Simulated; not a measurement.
Nudged elastic band, with input and output: Si32B (charge +1) (part 2 of 2)

The same run, continued: Si32B (defect cell, 33 atoms in the cell, total charge +1); DFT PBE, scalar-relativistic, plane waves, PAW, no spin polarisation; cutoff 420 eV, 2×2×2 k-mesh, Gaussian smearing of 0.02 eV. The structure derives from a Materials Project entry. It belongs to a series of runs on one base structure; here: climbing-image band for the jump of B by 1.76 A.

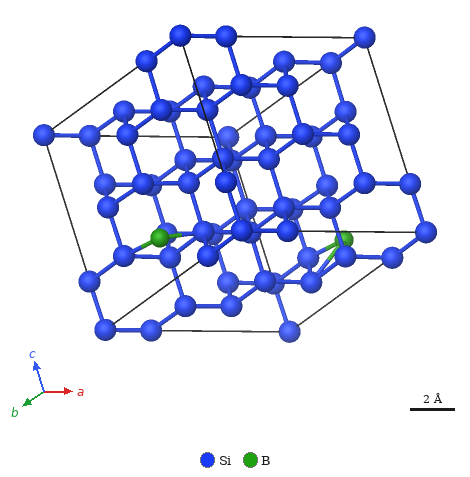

The structure as given in the input (ball-and-stick view of the cell of the calculation, seen at an oblique angle). An atom can appear more than once, as a periodic image.

**Output, continued**
```
--- Forces (eV/Å), atoms counted from 1 ---
  atom   1  Si     0.00412760    -0.00286734     0.00240494
  atom   2  Si    -0.00283964     0.00297761     0.00282769
  atom   3  Si     0.00251827     0.00225614    -0.00381880
  atom   4  Si    -0.00237837    -0.00283406    -0.00402079
  atom   5  Si    -0.00372856     0.00380980     0.00067955
  atom   6  Si     0.00361413    -0.00680512    -0.00381806
  atom   7  Si    -0.00095608     0.00387070     0.00382332
  atom   8  Si    -0.00369628     0.00056968     0.00372809
  atom   9  Si     0.00393654    -0.00378318    -0.00635494
  atom  10  Si     0.00382805     0.00222293    -0.00255531
  atom  11  Si     0.00776538    -0.00599735    -0.00600475
  atom  12  Si     0.00650366    -0.00862232    -0.00555369
  atom  13  Si     0.00660523    -0.00389836    -0.00425535
  atom  14  Si     0.00726863    -0.00630568    -0.00809508
  atom  15  Si     0.00274176    -0.00415876     0.00220079
  atom  16  Si    -0.00214184    -0.00406223    -0.00274521
  atom  17  Si     0.00240606     0.00286810     0.00412578
  atom  18  Si     0.00282985    -0.00297970    -0.00284192
  atom  19  Si    -0.00274564     0.00406024    -0.00214249
  atom  20  Si    -0.00401874     0.00283457    -0.00237963
  atom  21  Si    -0.00601011     0.00600228     0.00776342
  atom  22  Si    -0.00381873     0.00680731     0.00361476
  atom  23  Si    -0.00809317     0.00631074     0.00727425
  atom  24  Si    -0.00555885     0.00862115     0.00650889
  atom  25  Si    -0.00425650     0.00389925     0.00660772
  atom  26  Si     0.00220175     0.00415713     0.00274224
  atom  27  Si     0.00067984    -0.00381028    -0.00372869
  atom  28  Si     0.00372860    -0.00056982    -0.00369624
  atom  29  Si    -0.00635721     0.00378367     0.00393708
  atom  30  Si     0.00382382    -0.00387116    -0.00095663
  atom  31  Si    -0.00255552    -0.00222376     0.00382621
  atom  32  Si    -0.00381686    -0.00225753     0.00251830
  atom  33  B     -0.00160682    -0.00000478    -0.00161554
  max |Σ_I F_I| component: 2.56e-7 eV/Å
--- Band table (eV) ---
  k-point 0: bands = ["-5.8477", "-4.9315", "-4.9313", "-4.8787", "-3.7133", "-3.5166", "-3.5165", "-3.0307", "-3.0296", "-3.0296", "-2.9987", "-2.9863", "-2.9862", "-2.9852", "-2.9792", "-2.9791", "-0.9439", "-0.5979", "-0.5979", "-0.3336", "-0.2823", "-0.2823", "-0.1811", "-0.1810", "-0.1506", "-0.1506", "-0.1424", "-0.1208", "1.2483", "1.9109", "1.9109", "2.0734", "2.3644", "2.3792", "2.3792", "2.4854", "2.6308", "2.6309", "2.6731", "2.6731", "2.7032", "2.7040", "2.7072", "2.7072", "3.4671", "3.4672", "3.7780", "3.9079", "3.9080", "3.9452", "3.9695", "3.9695", "3.9853", "4.0031", "4.0032", "4.0264", "5.1597", "5.1598", "5.1958", "5.3212", "5.3213", "5.4000", "5.4000", "5.4051", "5.8957", "6.0185", "7.2825", "7.2826", "7.6148", "7.6149", "7.6519", "7.6520", "7.6764", "7.7107", "7.7193", "7.7193", "7.9902", "7.9902", "8.0105", "8.0967", "8.6887", "8.6888", "9.1546", "9.5678", "9.5746", "9.5746", "9.5968", "9.6486", "9.6487", "9.9843", "10.2978", "10.2979", "10.5005", "10.5006", "10.5352", "10.5353", "10.5458", "10.5587"]
  k-point 1: bands = ["-5.9249", "-5.0070", "-4.4831", "-4.4134", "-4.3499", "-3.8655", "-3.7412", "-3.6709", "-3.5327", "-3.3886", "-2.9433", "-2.7377", "-2.6527", "-2.6097", "-1.7654", "-1.7141", "-1.6178", "-1.5889", "-0.9208", "-0.5840", "-0.5427", "-0.3855", "-0.3026", "-0.2494", "-0.1664", "-0.1528", "0.3066", "1.0175", "1.4964", "1.7693", "1.7919", "1.8135", "1.9371", "1.9517", "2.0278", "2.3699", "2.4588", "2.6963", "2.7635", "2.9759", "3.1627", "3.2250", "3.3551", "3.4841", "3.5232", "3.5439", "3.5985", "3.6204", "3.6343", "3.6393", "3.7031", "3.7099", "3.7179", "4.3773", "4.5657", "4.6427", "4.6880", "4.7446", "4.8078", "4.8609", "4.8739", "4.8808", "5.2497", "5.3053", "6.0635", "6.2733", "7.1204", "7.4057", "7.7449", "7.8419", "8.1338", "8.1371", "8.2429", "8.3174", "8.3428", "8.3563", "8.4529", "8.5337", "8.6125", "8.7537", "8.7664", "8.9045", "8.9529", "9.2374", "9.2879", "9.3416", "9.5625", "9.6509", "9.7059", "9.7684", "9.8138", "9.8450", "9.9224", "9.9495", "9.9574", "10.0027", "10.0317", "10.0980"]
  k-point 2: bands = ["-5.9249", "-5.0070", "-4.4832", "-4.4132", "-4.3499", "-3.8654", "-3.7412", "-3.6710", "-3.5327", "-3.3886", "-2.9432", "-2.7378", "-2.6527", "-2.6097", "-1.7654", "-1.7142", "-1.6179", "-1.5889", "-0.9207", "-0.5840", "-0.5428", "-0.3855", "-0.3025", "-0.2495", "-0.1664", "-0.1528", "0.3067", "1.0174", "1.4964", "1.7693", "1.7920", "1.8135", "1.9371", "1.9516", "2.0278", "2.3700", "2.4588", "2.6964", "2.7635", "2.9758", "3.1626", "3.2251", "3.3551", "3.4840", "3.5231", "3.5440", "3.5985", "3.6204", "3.6344", "3.6393", "3.7032", "3.7099", "3.7179", "4.3775", "4.5657", "4.6427", "4.6879", "4.7445", "4.8078", "4.8610", "4.8739", "4.8807", "5.2498", "5.3053", "6.0636", "6.2733", "7.1202", "7.4058", "7.7447", "7.8418", "8.1338", "8.1372", "8.2428", "8.3174", "8.3427", "8.3564", "8.4529", "8.5337", "8.6124", "8.7537", "8.7664", "8.9045", "8.9529", "9.2376", "9.2880", "9.3417", "9.5625", "9.6508", "9.7060", "9.7683", "9.8138", "9.8450", "9.9224", "9.9495", "9.9574", "10.0027", "10.0317", "10.0980"]
  k-point 3: bands = ["-5.9249", "-5.0070", "-4.4832", "-4.4132", "-4.3499", "-3.8654", "-3.7412", "-3.6710", "-3.5327", "-3.3886", "-2.9432", "-2.7378", "-2.6527", "-2.6097", "-1.7654", "-1.7142", "-1.6179", "-1.5889", "-0.9207", "-0.5840", "-0.5428", "-0.3855", "-0.3025", "-0.2495", "-0.1664", "-0.1528", "0.3067", "1.0174", "1.4964", "1.7693", "1.7920", "1.8135", "1.9371", "1.9516", "2.0278", "2.3700", "2.4588", "2.6964", "2.7635", "2.9758", "3.1626", "3.2251", "3.3551", "3.4840", "3.5231", "3.5440", "3.5985", "3.6204", "3.6344", "3.6393", "3.7032", "3.7099", "3.7179", "4.3775", "4.5657", "4.6427", "4.6879", "4.7445", "4.8078", "4.8610", "4.8739", "4.8807", "5.2498", "5.3053", "6.0636", "6.2733", "7.1202", "7.4058", "7.7447", "7.8418", "8.1338", "8.1372", "8.2428", "8.3174", "8.3427", "8.3564", "8.4529", "8.5337", "8.6124", "8.7537", "8.7664", "8.9045", "8.9529", "9.2375", "9.2880", "9.3417", "9.5625", "9.6508", "9.7060", "9.7683", "9.8138", "9.8450", "9.9224", "9.9495", "9.9574", "10.0027", "10.0317", "10.0980"]
this run last wrote the band of iteration 4 to [file]
--- NEB band (7 images, 4 band iterations, 141 SCF iterations) ---
  forward barrier  = 0.337193 eV
  backward barrier = 0.337193 eV
  lagrangian_above_aufbau_ev (what the smearing adds, to first order; not taken off the barriers): saddle image -0.007699 eV, end points +0.000000 and +0.000000 eV
  climbing image's point = of an order that was not read
  energies are F+E_penalty+E_count in eV, relative to image 0
  image     s (Å)  Δ vs image 0  max|band force component| (eV/Å)
      0    0.0000      0.000000                                 —
      1    0.3032      0.037305                          3.105e-3
      2    0.6062      0.212167                          3.780e-3
  *   3    0.9092      0.337193                          8.624e-3
      4    1.2122      0.212177                          3.781e-3
      5    1.5152      0.037307                          3.107e-3
      6    1.8184      0.000000                                 —
  climbing-image geometry (image 3):
  cell:  # Å, volume = 654.7029 Å³
    - [-5.4700936587, 5.4700936587, -5.4700936587]
    - [5.4700936587, 5.4700936587, 5.4700936587]
    - [5.4700936587, -5.4700936587, -5.4700936587]
  atoms:
    - { symbol: Si, position: [0.25219405031746533, 0.2501130482326933, 0.7499947230700515] }
    - { symbol: Si, position: [-1.0318256042710083e-5, 0.5000037720274714, 0.749067375108992] }
    - { symbol: Si, position: [0.49786561434381793, 0.24781724401586247, 0.4977835284461267] }
    - { symbol: Si, position: [0.7500639660872983, 0.7522136118041205, 0.7499784891768202] }
    - { symbol: Si, position: [0.24970525714782207, 0.5000013083837018, 0.5058123906028257] }
    - { symbol: Si, position: [0.5011845234577336, 0.0012141347693081644, 0.7501826637826573] }
    - { symbol: Si, position: [-1.4469990794491183e-5, 0.7497467415394854, 0.505894630103932] }
    - { symbol: Si, position: [0.7502668804147736, 0.25028272419785624, 0.2561271829496835] }
    - { symbol: Si, position: [0.49879202879578066, 0.5000045597155116, 0.2489896595806102] }
    - { symbol: Si, position: [0.7478112306162001, -0.0020798760201265476, 0.49780679208498246] }
    - { symbol: Si, position: [-1.246571967536414e-5, 0.25448398590470217, -0.0066330932287575195] }
    - { symbol: Si, position: [0.24555660138021426, 0.7455546500884787, 0.2388706389521604] }
    - { symbol: Si, position: [-2.509229041700034e-5, -0.001232467351589564, 0.24895884900632942] }
    - { symbol: Si, position: [0.754465668608295, 0.4999855190803739, -0.006726910140562856] }
    - { symbol: Si, position: [0.502102608125471, 0.749927145521857, -0.00010419419719569223] }
    - { symbol: Si, position: [0.24991567304396017, 0.002116800523436213, -0.00010258967357167081] }
    - { symbol: Si, position: [0.24988692492980538, 0.24780590229735852, 0.500005147658495] }
    - { symbol: Si, position: [-3.7736637313138806e-6, 0.5000103178201216, 0.5009324559628394] }
    - { symbol: Si, position: [0.4978831827677319, 0.2500843559907019, 0.2501024870292217] }
    - { symbol: Si, position: [0.7477863389907757, 0.7499360039405936, 0.5000213727391623] }
    - { symbol: Si, position: [0.24551569705794812, 0.5000124649202471, 0.25663298374113896] }
    - { symbol: Si, position: [0.4987860230308341, -0.0011843645106831102, 0.49981743536481943] }
    - { symbol: Si, position: [1.4486688799525416e-5, 0.7455340318687818, 0.25672680759802236] }
    - { symbol: Si, position: [0.7544456618211165, 0.25444370223453017, 0.01112956172459248] }
    - { symbol: Si, position: [0.5012323124101291, 0.5000250930965179, 0.001041096262061263] }
    - { symbol: Si, position: [0.7500728817550024, -0.002102625789840301, 0.25010409316327176] }
    - { symbol: Si, position: [-1.308351322198975e-6, 0.2502947611237093, 0.7441875956574672] }
    - { symbol: Si, position: [0.24971725573365533, 0.7497330998545377, -0.006127216816321779] }
    - { symbol: Si, position: [-4.560372594598455e-6, 0.0012078097344146701, 0.0010102804748384204] }
    - { symbol: Si, position: [0.7502532778140518, 0.5000144687067849, 0.7441053520090515] }
    - { symbol: Si, position: [0.5020798946034437, 0.7521888138753807, 0.7521931234967612] }
    - { symbol: Si, position: [0.25218280073395033, 0.002134404536496881, 0.7522163828580749] }
    - { symbol: B, position: [-0.00011328418149850195, 0.5001132900172036, 0.1250009054514203] }
```

**The last band as extended XYZ (Å, eV, eV/Å)**
```
33
Lattice="-5.4701 5.4701 -5.4701 5.4701 5.4701 5.4701 5.4701 -5.4701 -5.4701" Properties=species:S:1:pos:R:3:forces:R:3 image=0 energy=-20504.53112
Si    4.1024   -1.3672   -4.1030    0.0001   0.0002   0.0004
Si    6.8254   -1.3553   -1.3553    0.0005   0.0002  -0.0004
Si    1.3675    1.3674   -4.1022    0.0002   0.0000   0.0004
Si    4.1029    4.1028   -4.1023   -0.0005   0.0001  -0.0001
Si    4.1105    1.3592   -1.3942   -0.0003   0.0001  -0.0011
Si    1.3543   -1.3789   -6.8242    0.0008   0.0003  -0.0008
Si    6.8644    1.3590    1.3597    0.0013   0.0002   0.0002
Si   -1.3592    4.0757   -4.1106   -0.0011  -0.0003   0.0010
Si    1.3568    4.1129   -1.3763    0.0005   0.0006  -0.0006
Si   -1.3679    1.3674   -6.8377   -0.0005   0.0000   0.0000
Si    1.3325    1.3726    1.3727    0.0014  -0.0016   0.0006
Si    4.0975    4.1382    1.3727    0.0001   0.0004  -0.0001
Si    1.3773   -1.3562   -1.3558    0.0007   0.0007  -0.0004
Si   -1.3726    6.8427   -1.3328   -0.0006  -0.0016  -0.0012
Si    1.3673    6.8379    1.3670    0.0001  -0.0006   0.0001
Si   -1.3671    1.3679   -1.3674   -0.0001  -0.0006   0.0000
Si    2.7275   -0.0053   -2.7471   -0.0001  -0.0003  -0.0003
Si    5.4454    0.0249    0.0245   -0.0004  -0.0003   0.0004
Si    0.0055    2.7231   -2.7272    0.0002  -0.0005  -0.0003
Si    2.7469    5.4644   -2.7271    0.0003  -0.0003   0.0001
Si    2.7543    2.7168   -0.0002   -0.0021  -0.0002  -0.0009
Si    0.0101    0.0114   -5.4801    0.0004   0.0002  -0.0003
Si    5.4717    2.7181    2.7165    0.0010  -0.0002   0.0022
Si   -2.7193    5.4661   -2.7513    0.0008   0.0017  -0.0006
Si    0.0108    5.4592    0.0100    0.0001   0.0004   0.0007
Si   -2.7426    2.7229   -5.4753    0.0003  -0.0005  -0.0002
Si    5.4655   -2.7178   -2.7178    0.0001   0.0001  -0.0002
Si    2.7178    5.4749    2.7523   -0.0002   0.0001   0.0003
Si   -0.0105   -0.0106   -0.0105   -0.0006   0.0004  -0.0001
Si    2.7178    2.7523   -5.4657    0.0003   0.0000  -0.0001
Si    5.4748    2.7420   -2.7476    0.0003   0.0000   0.0003
Si    2.7476   -2.7280   -5.4747   -0.0003   0.0000  -0.0003
B     3.9262    1.5370    1.5490   -0.0023   0.0013   0.0014
33
Lattice="-5.4701 5.4701 -5.4701 5.4701 5.4701 5.4701 5.4701 -5.4701 -5.4701" Properties=species:S:1:pos:R:3:forces:R:3 image=3 energy=-20504.19392
Si    4.0912   -1.3549   -4.1139    0.0041  -0.0029   0.0024
Si    6.8326   -1.3625   -1.3623   -0.0028   0.0030   0.0028
Si    1.3551    1.3560   -4.0907    0.0025   0.0023  -0.0038
Si    4.1142    4.1151   -4.0907   -0.0024  -0.0028  -0.0040
Si    4.1360    1.3341   -1.3977   -0.0037   0.0038   0.0007
Si    1.3687   -1.3554   -6.8385    0.0036  -0.0068  -0.0038
Si    6.8686    1.3338    1.3340   -0.0010   0.0039   0.0038
Si   -1.3339    4.0721   -4.1360   -0.0037   0.0006   0.0037
Si    1.3686    4.1015   -1.3554    0.0039  -0.0038  -0.0064
Si   -1.3789    1.3562   -6.8250    0.0038   0.0022  -0.0026
Si    1.3558    1.4283    1.4284    0.0078  -0.0060  -0.0060
Si    4.0417    4.1148    1.4284    0.0065  -0.0086  -0.0056
Si    1.3552   -1.3687   -1.3684    0.0066  -0.0039  -0.0043
Si   -1.4288    6.8988   -1.3552    0.0073  -0.0063  -0.0081
Si    1.3551    6.8493    1.3562    0.0027  -0.0042   0.0022
Si   -1.3560    1.3792   -1.3549   -0.0021  -0.0041  -0.0027
Si    2.7237   -0.0126   -2.7465    0.0024   0.0029   0.0041
Si    5.4753   -0.0051   -0.0050    0.0028  -0.0030  -0.0028
Si    0.0126    2.7234   -2.7236   -0.0027   0.0041  -0.0021
Si    2.7469    5.4575   -2.7234   -0.0040   0.0028  -0.0024
Si    2.7959    2.6743   -0.0117   -0.0060   0.0060   0.0078
Si   -0.0008   -0.0121   -5.4689   -0.0038   0.0068   0.0036
Si    5.4824    2.6739    2.6737   -0.0081   0.0063   0.0073
Si   -2.6742    5.4578   -2.7959   -0.0056   0.0086   0.0065
Si   -0.0009    5.4713   -0.0123   -0.0043   0.0039   0.0066
Si   -2.7464    2.7234   -5.4826    0.0022   0.0042   0.0027
Si    5.4399   -2.7016   -2.7016    0.0007  -0.0038  -0.0037
Si    2.7016    5.5006    2.7687    0.0037  -0.0006  -0.0037
Si    0.0122    0.0011    0.0011   -0.0064   0.0038   0.0039
Si    2.7015    2.7688   -5.4392    0.0038  -0.0039  -0.0010
Si    5.4827    2.7464   -2.7464   -0.0026  -0.0022   0.0038
Si    2.7469   -2.7236   -5.4825   -0.0038  -0.0023   0.0025
B     3.4201    2.0513    2.0525   -0.0016   0.0000  -0.0016
33
Lattice="-5.4701 5.4701 -5.4701 5.4701 5.4701 5.4701 5.4701 -5.4701 -5.4701" Properties=species:S:1:pos:R:3:forces:R:3 image=6 energy=-20504.53112
Si    4.0905   -1.3622   -4.1102   -0.0003   0.0003  -0.0001
Si    6.8622   -1.3924   -1.3922    0.0004   0.0003  -0.0004
Si    1.3629    1.3605   -4.0901   -0.0003   0.0000  -0.0003
Si    4.1105    4.1082   -4.0907    0.0001   0.0003   0.0003
Si    4.1198    1.3503   -1.3721   -0.0002  -0.0001   0.0001
Si    1.3575   -1.3789   -6.8275   -0.0003  -0.0002   0.0004
Si    6.8421    1.3503    1.3503   -0.0001   0.0000   0.0003
Si   -1.3503    4.0977   -4.1198    0.0003  -0.0001  -0.0002
Si    1.3570    4.1132   -1.3781   -0.0001  -0.0004  -0.0006
Si   -1.3800    1.3605   -6.8329    0.0003   0.0000   0.0003
Si    1.3673    1.3857    1.3868   -0.0009   0.0002  -0.0021
Si    4.0863    4.1065    1.3832   -0.0006  -0.0017   0.0008
Si    1.3775   -1.3567   -1.3568    0.0007  -0.0004   0.0001
Si   -1.3861    6.8545   -1.3659    0.0022   0.0002   0.0010
Si    1.3624    6.8497    1.3600   -0.0002   0.0005   0.0003
Si   -1.3597    1.3794   -1.3620   -0.0003   0.0005   0.0002
Si    2.7346   -0.0003   -2.7353    0.0004  -0.0002   0.0001
Si    5.4823   -0.0122   -0.0122   -0.0004  -0.0002   0.0005
Si    0.0001    2.7347   -2.7346    0.0000   0.0006  -0.0001
Si    2.7353    5.4699   -2.7348   -0.0001  -0.0001  -0.0005
Si    2.7402    2.7300   -0.0350    0.0006   0.0016   0.0014
Si    0.0134    0.0114   -5.4833   -0.0008  -0.0003   0.0008
Si    5.5048    2.7300    2.7299   -0.0012   0.0016  -0.0006
Si   -2.7299    5.4345   -2.7401   -0.0001  -0.0004   0.0001
Si    0.0118    5.4588    0.0097   -0.0004  -0.0007   0.0007
Si   -2.7356    2.7347   -5.4703    0.0001   0.0006   0.0001
Si    5.4434   -2.7267   -2.7271   -0.0011  -0.0001  -0.0003
Si    2.7270    5.4970    2.7434    0.0010   0.0003  -0.0011
Si   -0.0088   -0.0103   -0.0107   -0.0006  -0.0006   0.0005
Si    2.7272    2.7435   -5.4433    0.0002  -0.0002   0.0013
Si    5.4700    2.7352   -2.7354    0.0000   0.0000  -0.0005
Si    2.7354   -2.7349   -5.4701    0.0004   0.0000   0.0002
B     2.9165    2.5656    2.5586    0.0014  -0.0013  -0.0023
```

**Summary**

```csv
quantity,value
outcome,converged
"highest image above the start",0.337 eV
"highest image above the end",0.337 eV
electrons treated,130
hardware,"4 threads of Arm Neoverse V2, 24 GiB of memory available, shared host"
wall time,3.5 min (CPU time 9.8 min)
peak memory,2.8 GiB
```

**Remarks**

The cell is charged and computed with a neutralising background, so its energy and pressure depend on the cell and aren't those of a real crystal. The order of the saddle point was not checked.
